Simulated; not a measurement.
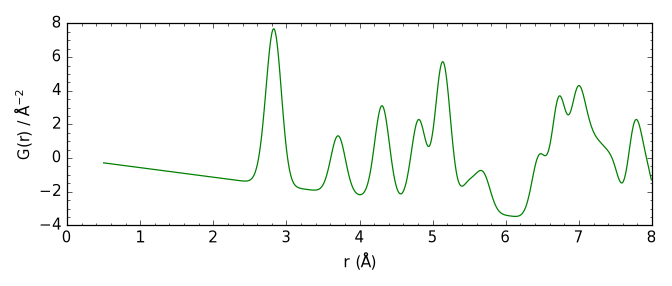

Computed X-ray G(r), with each pair weighted by the product of the atomic numbers (X-ray weights at Q = 0) and a uniform peak width σ = 0.10 Å.

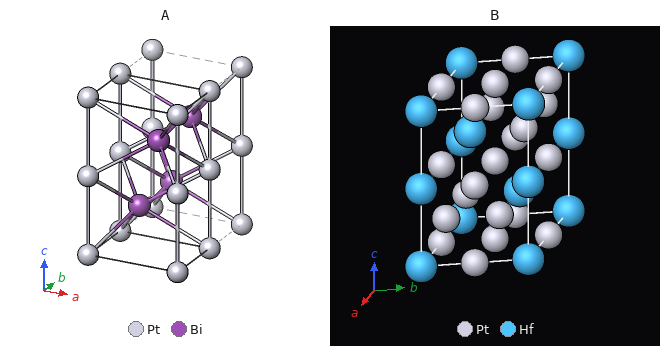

Candidate structures:

A. BiPt, a = 4.314 Å, b = 4.314 Å, c = 5.489 Å, α = 90.00°, β = 90.00°, γ = 120.00°, P6_3/mmc

B. HfPt₃, a = 5.651 Å, b = 5.651 Å, c = 9.233 Å, α = 90.00°, β = 90.00°, γ = 120.00°, P6_3/mmc

All cells are a calculation's input based on an entry of the Crystallography Open Database (the cell may be rescaled by a few per cent).

Question: Which candidate gives this PDF?

Answer: Candidate A, BiPt, P6_3/mmc (first clear peaks at 2.83 Å (Pt–Bi) and 3.71 Å (Bi–Bi)). B would give first clear peaks at 2.83 Å (Pt–Pt, Pt–Hf) and 3.99 Å (Pt–Pt, Hf–Hf).

Run times: of two timed runs behind this (inputs of 4 to 16 atoms), the shorter took 83 s of wall time and the longer 9.5 min, on 2 threads of Arm Neoverse V1 or Arm Neoverse V2. The hosts were shared with other jobs. The program was a development build.
